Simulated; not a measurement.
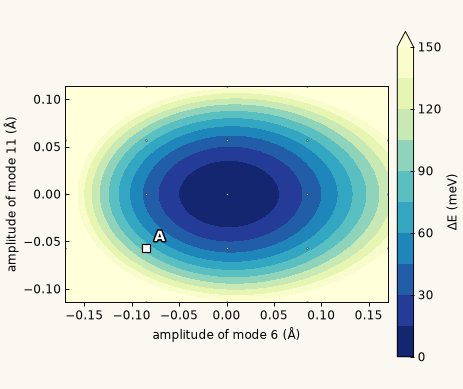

TiAl (P-6m2, No. 187; 4 atoms in the cell). The energy is mapped over two normal modes frozen in (zone-centre modes of the 4-atom cell of this scan, which folds in the wave vector (0, 1/2, 1/2) of the primitive cell). The first coordinate is: amplitude of mode 6 (183 cm⁻¹), largest displacement; the second: amplitude of mode 11 (311 cm⁻¹), largest displacement. Nothing is relaxed (the cell and all other modes fixed). The scan uses a 5 × 5 grid; 15 points were computed and 10 follow by symmetry. Points are written as (first, second). Energies: meV per cell, counted from the lowest grid point. Method: DFT PBEsol, scalar-relativistic, plane waves, PAW. Settings: cutoff 520 eV, k-mesh 16×16×16, gaussian smearing 0.15 eV, no spin polarisation.

The picture shows filled contours, dots at the grid points, one colour for all values above the top of the scale, the point A. Between grid points the surface is interpolated.

**Is A at rest? If not, where is it pushed?**

A, at (−0.085 Å, −0.057 Å), is not a stationary point. The computed force is 1000 meV for each Å towards larger values of the first coordinate and 1400 meV for each Å towards larger values of the second coordinate.

PAW datasets: the set soft_1.

The run behind this (4 atoms in its input) took 22 min on 2 threads of Arm Neoverse N1. Command: `dft run input.yaml --threads 2 --pin off --max-ram 4096MiB --backend cpu --events-out ev --progress --plain --runs-dir out`. The host was shared, so the time is rough. The program was a development build.
